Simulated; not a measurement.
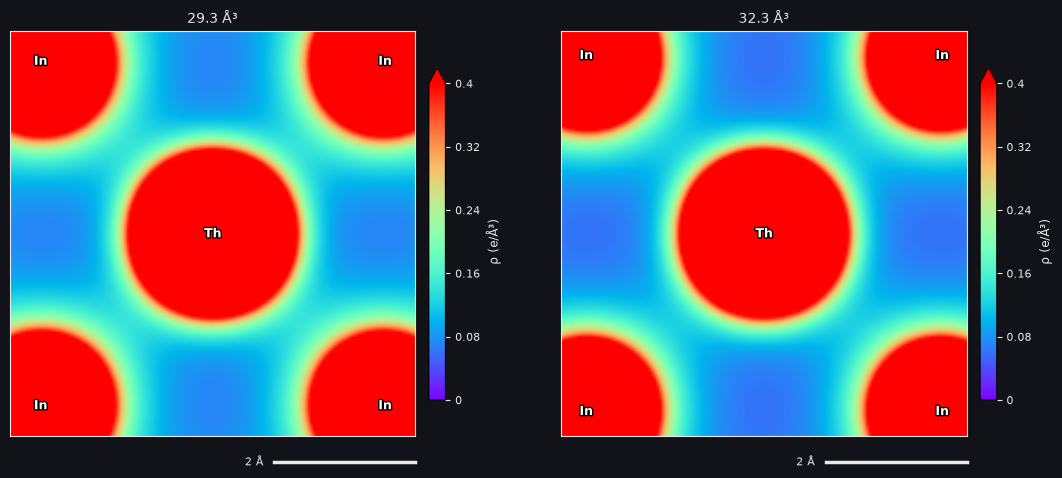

ThIn₃. The valence electron density of cells scaled evenly to different volumes (given per atom above each panel), on the (010) plane of each (indices in the axes of the cell below), at one length scale and on one colour scale.

Computed with Kohn-Sham DFT of a periodic cell, PBE, built-in PAW.

The largest cell:

```
Th In
1.0
     5.05728    0.00000    0.00000
     0.00000    5.05728    0.00000
     0.00000    0.00000    5.05728
Th In
1 3
Direct
  0.00000 0.00000 0.00000
  0.50000 0.50000 0.00000
  0.50000 0.00000 0.50000
  0.00000 0.50000 0.50000
```

| volume (Å³/atom) | Th–In contact in the plane (Å) | ρ at its midpoint (e/Å³) | pressure (GPa) | 
| --- | --- | --- | --- |
| 29.29 | 3.460 | 0.143 | −4.8 | 
| 31.12 | 3.530 | ? | ? | 
| 32.34 | 3.576 | 0.123 | −7.9 | 

### Estimate the missing row, and compare with the calculation.

Over the known rows ln ρ falls by 1.30 per Å of Th–In distance (the line through the two), which gives 0.131 e/Å³ at 3.530 Å; the calculation gives 0.130 e/Å³. For the pressure, a straight line in volume between the neighbouring rows gives −6.7 GPa; the calculation gives −6.9.

Time and hardware: 3 timed runs behind this (PBE single point; inputs of 4 atoms) took 2.6 to 2.9 s of wall time each, on 2 threads of Arm Neoverse V2. Launch command: `dft run input.yaml --threads 2 --pin off --max-ram 5120MiB --backend cpu --events-out ev --progress --plain --runs-dir out`. The hosts were shared with other jobs. The program was a development build.
